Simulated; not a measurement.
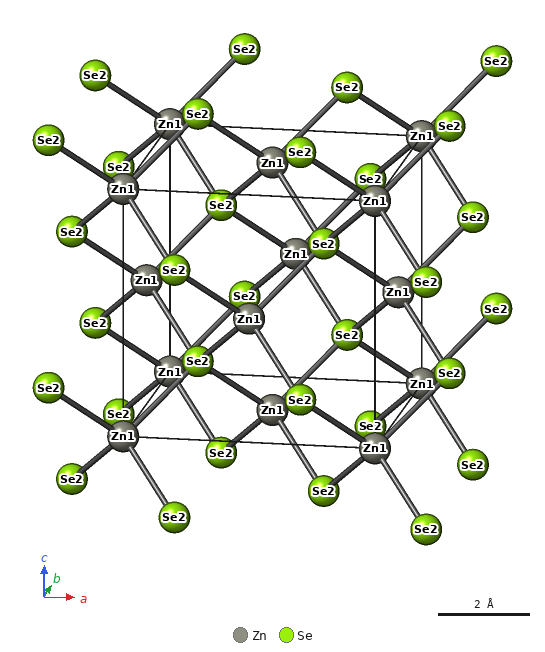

Reference structure: a symmetric starting cell of ZnSe. Style: ball-and-stick. Shown: the conventional cell (4 times the calculation's cell), slightly off an axis. Lengths and directions refer to the drawn axes.

Computed with DFT PBEsol, scalar-relativistic, plane waves, PAW. Set-up: plane-wave cutoff 420 eV; k-point mesh 8 × 8 × 8; occupations gaussian; smearing width 0.02 eV; no spin polarisation.

The variant: All lengths are scaled by −2.2 % (volume −6.4 %), the atoms keeping their fractional coordinates. No relaxation follows. The starting cell wasn't computed here and needn't be at equilibrium, so the pressure needn't be due to the change alone.

Q: What does the calculation give for the changed structure?

A: The pressure is 3.5 GPa (not all of it need come from the change, since the unchanged cell can be under pressure at this level too). All forces vanish by symmetry. Some distances before and after: Se–Zn 2.454 → 2.401 Å. The space group stays F-43m (No. 216).

Drawn alike, the variant:

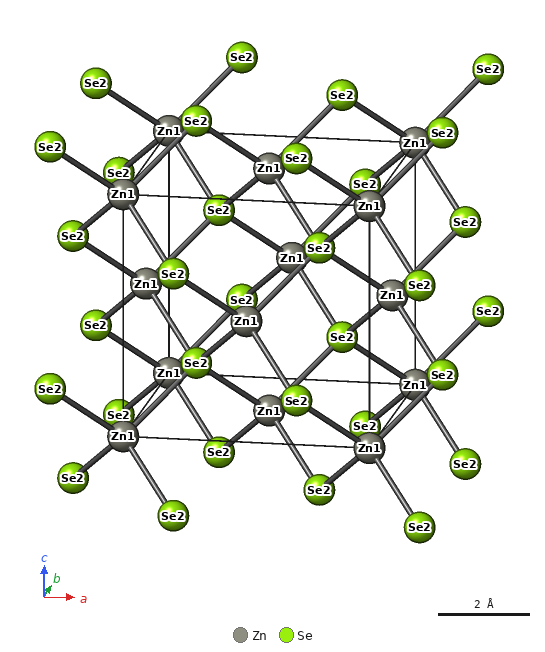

Run time: the PBEsol single point behind this (2 atoms in its input) took 4.2 s on one thread (processor not recorded). Launch command: `dft run input.yaml --threads 1 --pin off --max-ram 1331MiB --backend cpu --events-out ev --progress --plain --runs-dir out`. The program was a development build.
